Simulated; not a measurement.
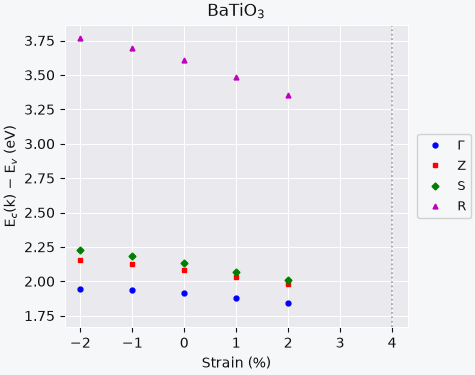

Lowest conduction level at each named k point, counted from the valence-band top at T. One run is left out (dotted line).

System: BaTiO₃, space group Amm2, 5 atoms in the primitive cell; unstrained, a = 3.99 Å, b = 4.02 Å, c = 4.02 Å, α = 89.83°, β = 90.00°, γ = 90.00°. The cell is strained along x and y by the value listed, with the other lengths fixed. The atoms keep their fractional positions. PBE, built-in PAW, no spin polarisation, no spin-orbit coupling, 6×6×6 k mesh, 420 eV cutoff.

| strain | Γ (eV) | Z (eV) | S (eV) | R (eV) | gap on the mesh (eV) |
| --- | --- | --- | --- | --- | --- |
| −2 % | 1.95 | 2.16 | 2.22 | 3.77 | 1.95 |
| −1 % | 1.94 | 2.13 | 2.18 | 3.69 | 1.94 |
| 0 % | 1.91 | 2.08 | 2.13 | 3.61 | 1.91 |
| +1 % | 1.88 | 2.03 | 2.07 | 3.49 | 1.88 |
| +2 % | 1.84 | 1.98 | 2.01 | 3.35 | 1.84 |

**What does the missing run, at +4 %, give?**

Fits through the other points give 1.79 eV at Γ (a straight line), 1.90 eV at Z (a straight line), 1.91 eV at S (a straight line) and 3.02 eV at R (a parabola). The run itself gives 1.77, 1.88, 1.89 and 3.10 eV; the largest miss is 0.08 eV, at R, as the fit has to reach past the other points.

LDA, GGA and most meta-GGA functionals understate gaps.

Run times: 6 timed runs behind this (PBE single point; inputs of 5 atoms) took 4.7 to 6.4 s of wall time each (median 4.8 s), on 2 threads of Arm Neoverse V1. Launch command: `dft run input.yaml --threads 2 --pin off --max-ram 5632MiB --backend cpu --events-out ev --progress --plain --runs-dir out`. The hosts were shared, so the times are rough. The program was a development build.
